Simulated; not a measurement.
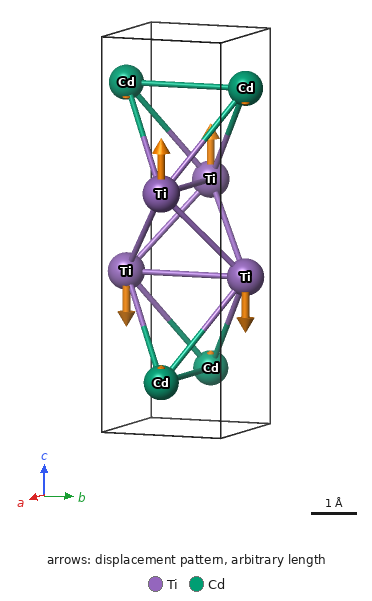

One vibrational mode of solid TiCd at the zone centre. The orange arrows give the relative displacements of the atoms. Style: ball-and-stick. Shown: the cell of the calculation, slightly off an axis.

The calculation used DFT PBEsol, scalar-relativistic, plane waves, PAW.

The input:
```yaml
crystal:
  lattice:
    - [2.8676792323, 0.0, 0.0]
    - [0.0, 2.8676792323, 0.0]
    - [0.0, 0.0, 8.8611946164]
  atoms:
    - { symbol: Ti, position: [0.0, 0.5, 0.6106719384] }
    - { symbol: Ti, position: [0.5, 0.0, 0.3893280616] }
    - { symbol: Cd, position: [0.0, 0.5, 0.1332971776] }
    - { symbol: Cd, position: [0.5, 0.0, 0.8667028224] }
basis:
  ecutwfc: 420
kpoints:
  mp_grid: { grid: [14, 14, 6] }
hamiltonian:
  xc: pbesol
scf:
  occupations: { method: fermi_dirac, width: 0.15 }
output:
  eigenvalues: true
phonons:
  method: dfpt
  eigenvectors: true
```

Launched with:
```bash
dft run input.yaml --threads 1 --pin off --max-ram 3072MiB --backend cpu --events-out ev --progress --plain --runs-dir out
```

The frequencies depend somewhat on the k-mesh and the smearing.

### Describe the mode and give its frequency.

This is the A₁g mode at 8.00 THz, the highest optical level, Raman-active by symmetry. All motion is along c; atoms of one kind move against one another, with no net shift of any sublattice; the kinetic energy is shared as Ti 98 %, Cd 2 %.

Timing: a run of the PBEsol phonon calculation behind this took 6.7 min of wall time on one thread of Arm Neoverse V1, with a peak memory of 2.1 GiB. The host was shared with other jobs. The program was a development build.
